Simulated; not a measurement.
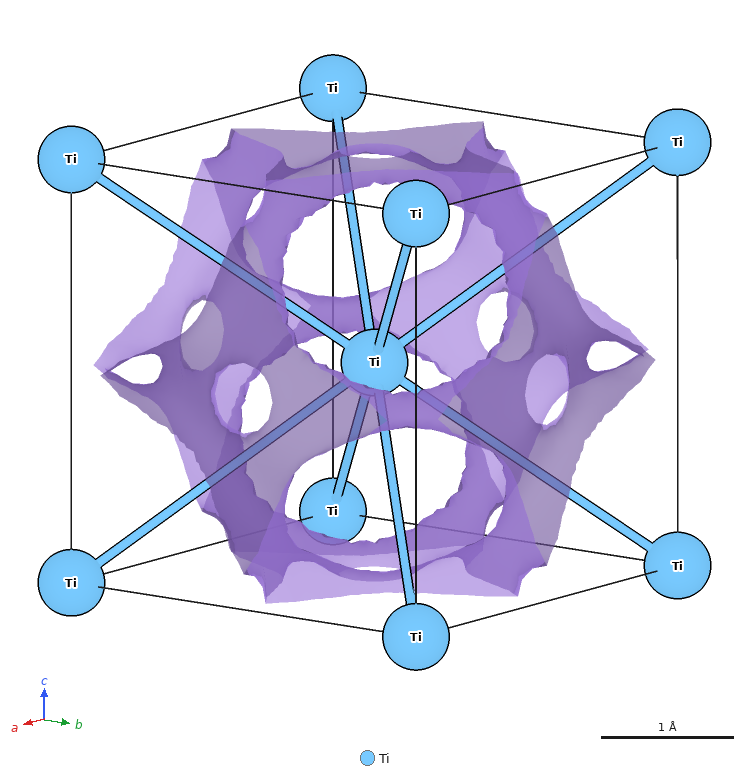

Ti. Isosurface of the electron localisation function at 0.55 (purple), seen at an oblique angle. Only the valence region is drawn (cores and ρ < 0.01 e/Å³ removed). Sticks mark near contacts.

Space group Im-3m; computed pressure about −3 GPa in this cell; computed without spin polarisation.

Computed with DFT, r2SCAN, PAW with the program's default frozen-core files, scalar-relativistic.

In a PAW calculation such maps are meaningful between the atoms, not at the nuclei.

Input file:

```
crystal:
  lattice:
    - [-1.641, 1.641, 1.641]
    - [1.641, -1.641, 1.641]
    - [1.641, 1.641, -1.641]
  atoms:
    - { symbol: Ti, position: [0.0, 0.0, 0.0] }
kpoints:
  mp_grid: { grid: [16, 16, 16] }
scf:
  occupations: { method: fermi_dirac, width: 0.05 }
  lower_state_search: "off"
hamiltonian:
  xc: r2scan
  pseudopotentials: { kind: paw }
output:
  forces: true
  stress: true
  eigenvalues: true
  populations: true
  dos: { projected: true, de: 0.1, e_range: [-8, 5] }
  write_density: true
  write_potential: true
  elf: true
  volumetric_format: npy
```

Launched as:

```sh
dft run input.yaml --threads 1 --pin off --max-ram 3072MiB --backend cpu --events-out ev --progress --plain --runs-dir out
```

Below, planes, directions and counts refer to the conventional cell (a = 3.28 Å, b = 3.28 Å, c = 3.28 Å, α = 90.00°, β = 90.00°, γ = 90.00°).

Where are the electrons localised?

Answer. The surface consists of one network that runs through the whole crystal, counted in one cell of 2 atoms. Any copies at cell faces, edges or corners count once. There are no localised bonds or lone pairs at this value. Along the contacts the grid gives the following. Ti–Ti (2.84 Å): the ELF is about 0.15 at the midpoint; no localised pair shows between them.

Cost: the run behind this took 4.3 s of wall time on one thread of Arm Neoverse V2, with a peak memory of 0.36 GiB. The host was shared, so the time is rough. The program was a development build.
